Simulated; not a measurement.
```yaml
crystal:
  lattice:
    - [-4.07033, 4.07033, 4.07033]
    - [4.07033, -4.07033, 4.07033]
    - [4.07033, 4.07033, -4.07033]
  atoms:
    - { symbol: Sc, position: [0.50000, 0.50000, 0.00000] }
    - { symbol: Sc, position: [0.00000, 0.00000, 0.00000] }
    - { symbol: Sc, position: [0.00000, 0.50000, 0.50000] }
    - { symbol: Sc, position: [0.50000, 0.00000, 0.50000] }
    - { symbol: Al, position: [0.75000, 0.75000, 0.50000] }
    - { symbol: Al, position: [0.25000, 0.25000, 0.50000] }
    - { symbol: Al, position: [0.25000, 0.75000, 0.00000] }
    - { symbol: Al, position: [0.75000, 0.25000, 0.00000] }
    - { symbol: Al, position: [0.75000, 0.50000, 0.75000] }
    - { symbol: Al, position: [0.25000, 0.00000, 0.75000] }
    - { symbol: Al, position: [0.25000, 0.50000, 0.25000] }
    - { symbol: Al, position: [0.75000, 0.00000, 0.25000] }
    - { symbol: Al, position: [0.50000, 0.25000, 0.25000] }
    - { symbol: Al, position: [0.00000, 0.75000, 0.25000] }
    - { symbol: Al, position: [0.00000, 0.25000, 0.75000] }
    - { symbol: Al, position: [0.50000, 0.75000, 0.75000] }
```

Space group Pm-3m; a cell that goes back to a database of computed crystals (as listed there, or changed since), not necessarily the ambient phase.

The calculation used an electronic-structure code, DFT PBEsol, scalar-relativistic, plane waves, PAW.

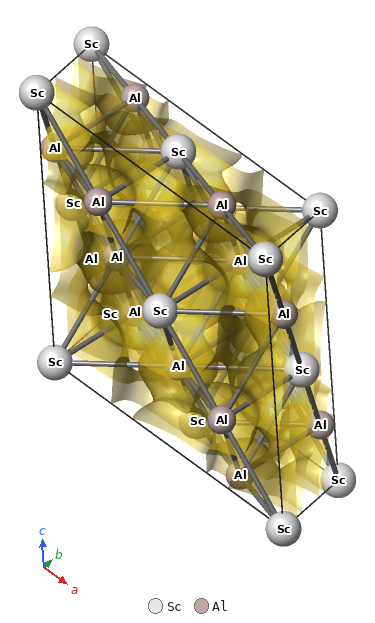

ScAl$_{3}$. Isosurface of the ELF at 0.55 (yellow), seen slightly off an axis. Only the valence region is drawn (cores and ρ < 0.01 e/Å³ removed). Sticks mark near contacts.

Core electrons are frozen (PAW), and the valence fields are smoothed inside the atomic spheres.

Identify the bonds, lone pairs and shells in this picture.

Answer. The ELF exceeds this value in one network that runs through the whole crystal, counted in one cell of 16 atoms. Any copies at cell faces, edges or corners count once. Profiles from the grid: Sc–Al (2.88 Å): the ELF peaks at about 0.60 in the valence shell of Al, 1.0 Å from its nucleus, and is about 0.30 at the midpoint: no localised pair shows between them. Al–Al (2.88 Å): the ELF peaks at about 0.70 between the atoms.

Does the calculation make it a metal, or give it a gap?

Answer. It is metallic or semimetallic at this level of theory: no gap opens.

Time and hardware: the PBEsol cell relaxation behind this (16 atoms in its input) took 22 s on 2 threads of Arm Neoverse V1, with a peak memory of 0.68 GiB. The command was `dft run input.yaml --threads 2 --pin off --max-ram 5120MiB --backend cpu --events-out ev --progress --plain --runs-dir out`. The host was shared, so the time is rough. The program was a development build.
